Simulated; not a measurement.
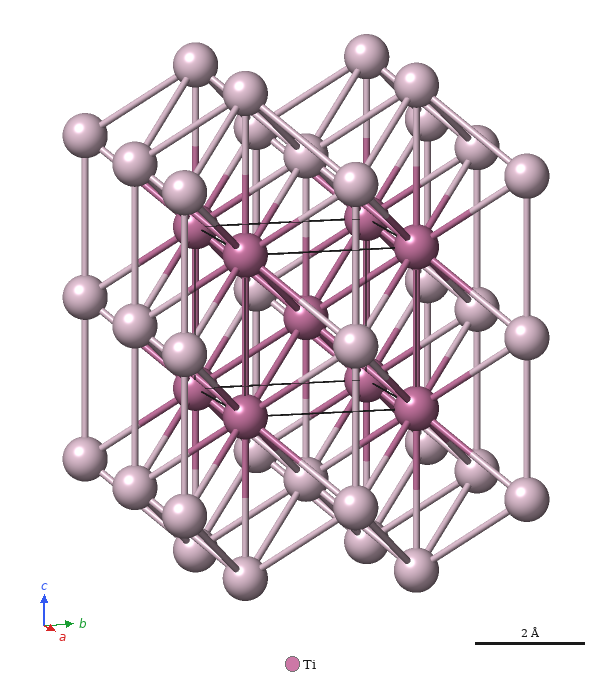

View from a general direction, drawn as a ball-and-stick model. The edges of the conventional unit cell are marked. Atoms of adjacent cells appear where they bond to atoms in the box, in fainter colours. Cell: a = 3.282 Å, b = 3.282 Å, c = 3.019 Å, α = 90.00°, β = 90.00°, γ = 90.00°.

The element is titanium. Space group I4/mmm (No. 139), lattice body-centred tetragonal. The cell holds two atoms. Ti is coordinated by ten Ti at about 2.8 to 3.0 Å. Some metal-metal contacts may not be counted. The bonds build a three-dimensional framework.

The model was built from a measured structure from the Crystallography Open Database. The cell was then strained or its atoms displaced on purpose. It was the input of a calculation with the program.

At this level of theory the cell isn't at rest (compressed, at 7 GPa), so its distances can differ from those at equilibrium, the more so the softer the solid.

Cost: the PBE single point behind this took 3.8 s of wall time on one thread (processor not recorded). The program was a development build.
